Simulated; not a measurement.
Cu2O: several calculations on one system

### Relaxation

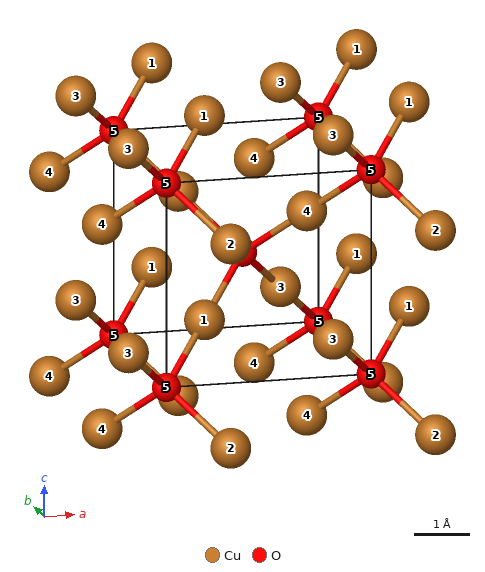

Solid Cu2O (set up in Pn-3m), before the relaxation. The picture is a ball-and-stick view of the cell of the calculation, seen slightly off an axis.

Case: relaxed at 90 GPa.

Method: DFT PBE, scalar-relativistic, plane waves, PAW.

Input
```yaml
crystal:
  lattice:
    - [3.8526665517, 0.0, 0.0]
    - [0.0, 3.8526665517, 0.0]
    - [0.0, 0.0, 3.8526665517]
  atoms:
    - { symbol: Cu, position: [0.25, 0.25, 0.25] }
    - { symbol: Cu, position: [0.25, 0.75, 0.75] }
    - { symbol: Cu, position: [0.75, 0.75, 0.25] }
    - { symbol: Cu, position: [0.75, 0.25, 0.75] }
    - { symbol: O, position: [0.0, 0.0, 0.0] }
    - { symbol: O, position: [0.5, 0.5, 0.5] }
basis:
  ecutwfc: 420
kpoints:
  mp_grid: { grid: [10, 10, 10] }
hamiltonian:
  xc: pbe
scf:
  occupations: { method: gaussian, width: 0.02 }
output:
  forces: true
  stress: true
  eigenvalues: true
relax:
  adjacent_minimum: "off"
  f_tol: 0.008
  max_steps: 50
  cell: { stress_tol: 0.08, p_target: 90.0 }
```

Launched with:
```bash
dft run input.yaml --threads 1 --pin off --max-ram 2560MiB --backend cpu --events-out ev --progress --plain --runs-dir out
```

> What does the optimiser find from here?

The energy rises by 0.679 eV per cell of the calculation in 2 accepted moves (3 points after the start). With the target pressure of 90 GPa, the enthalpy E + pV changes by −41.6 meV per cell of the calculation. All forces vanish by symmetry, so only the cell relaxes. The pressure goes from 79.80 to 90.00 GPa. At 1 point the geometry stayed and the basis and grid were re-selected for the new cell (energy shift of 3.5 meV per cell of the calculation at most each time). The atoms keep their places relative to the cell (all moves are under 0.005 Å). Cell: a = b = c 3.853 → 3.824 Å (−0.8 %). Volume −2.2 %. Some distances before and after: Cu1–O5 1.668 → 1.656 Å. The space group stays Pn-3m (No. 224). Cost: 68 s on 1 thread of Arm Neoverse N1, on a shared host, peak memory 0.41 GiB.

Step by step:

| step | E − E(0), meV/atom | pressure, GPa | volume, Å³/atom | note |
| --- | --- | --- | --- | --- |
| 0 | 0.00 | 79.80 | 9.531 |  |
| 1 | 83.53 | 87.44 | 9.370 |  |
| 2 | 112.65 | 90.07 | 9.317 |  |
| 3 | 113.24 | 90.00 | 9.317 | same geometry, new basis |

### Relaxation

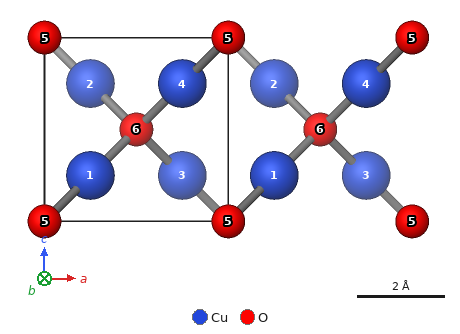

This is the input geometry for a relaxation of solid Cu₂O (set up in Pn-3m). Style: ball-and-stick. Shown: the cell of the calculation, repeated 2 × 1 × 1 with one cell outlined, along the b axis.

These are results of DFT PBE, scalar-relativistic, plane waves, PAW, not measurements.

Input
```yaml
crystal:
  lattice:
    - [4.26, 0.0, 0.0]
    - [0.0, 4.26, 0.0]
    - [0.0, 0.0, 4.26]
  atoms:
    - { symbol: Cu, position: [0.25, 0.25, 0.25] }
    - { symbol: Cu, position: [0.25, 0.75, 0.75] }
    - { symbol: Cu, position: [0.75, 0.75, 0.25] }
    - { symbol: Cu, position: [0.75, 0.25, 0.75] }
    - { symbol: O, position: [0.0, 0.0, 0.0] }
    - { symbol: O, position: [0.5, 0.5, 0.5] }
basis:
  ecutwfc: 420
kpoints:
  mp_grid: { grid: [8, 8, 8] }
hamiltonian:
  xc: pbe
scf:
  occupations: { method: gaussian, width: 0.02 }
output:
  forces: true
  stress: true
  eigenvalues: true
relax:
  adjacent_minimum: "off"
  f_tol: 0.005
  max_steps: 80
  cell: { stress_tol: 0.05 }
```

Command:
```bash
dft run input.yaml --threads 1 --pin off --max-ram 2560MiB --backend cpu --events-out ev --progress --plain --runs-dir out
```

Q: What does the optimiser find from here?

A: Over 4 accepted moves (6 points after the start) the energy falls by 20.5 meV per cell of the calculation. All forces vanish by symmetry, so only the cell relaxes. The pressure goes from 3.20 to 0.00 GPa. At 2 points the geometry stayed and the basis and grid were re-selected for the new cell (energy shift of 5.5 meV per cell of the calculation at most each time). The atoms keep their places relative to the cell (all moves are under 0.005 Å). Cell: a = b = c 4.260 → 4.298 Å (+0.9 %). Volume +2.7 %. Among the contacts that change: Cu1–O5 1.845 → 1.861 Å. The space group stays Pn-3m (No. 224).

The end point in the same view:

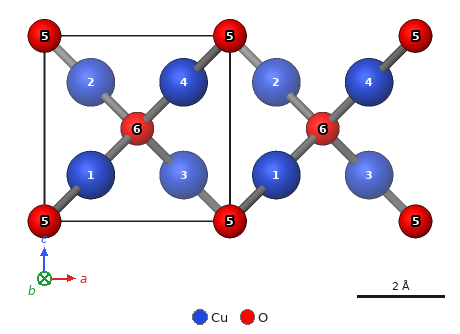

### Series

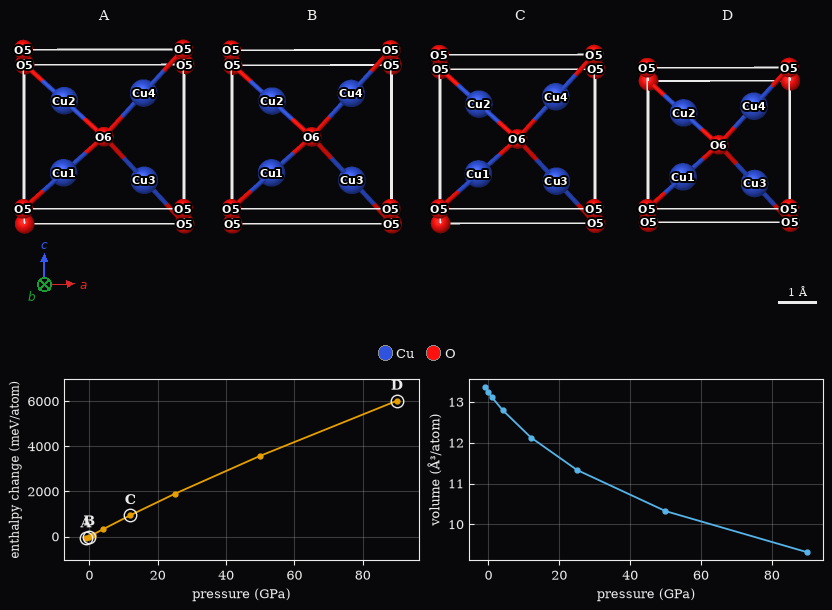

Members of a series of calculations on crystalline Cu2O (set up in Pn-3m), marked on the first curve. Style: ball-and-stick. Shown: the cell of the calculation, from a free direction.

Method: DFT PBE, scalar-relativistic, plane waves, PAW. Settings: plane-wave cutoff 420 eV; occupations gaussian; smearing width 0.02 eV; no spin polarisation. The k-mesh is chosen for each cell (8×8×8, 10×10×10).

Describe the series.

Answer. The structure is relaxed at several pressures. A (pressure −1.0 GPa): enthalpy change −83.0 meV/atom, volume 13.37 Å³ per atom. B (pressure 0.0 GPa): enthalpy change 0.0 meV/atom, volume 13.23 Å³ per atom. C (pressure 12.0 GPa): enthalpy change 947 meV/atom, volume 12.13 Å³ per atom. D (pressure 90.0 GPa): enthalpy change 6022 meV/atom, volume 9.32 Å³ per atom. The rest compares A with D. Cell: a = b = c 4.312 → 3.824 Å (−11.3 %). Volume −30.3 %. Near-neighbour distances before and after: Cu–O 1.867 → 1.656 Å.
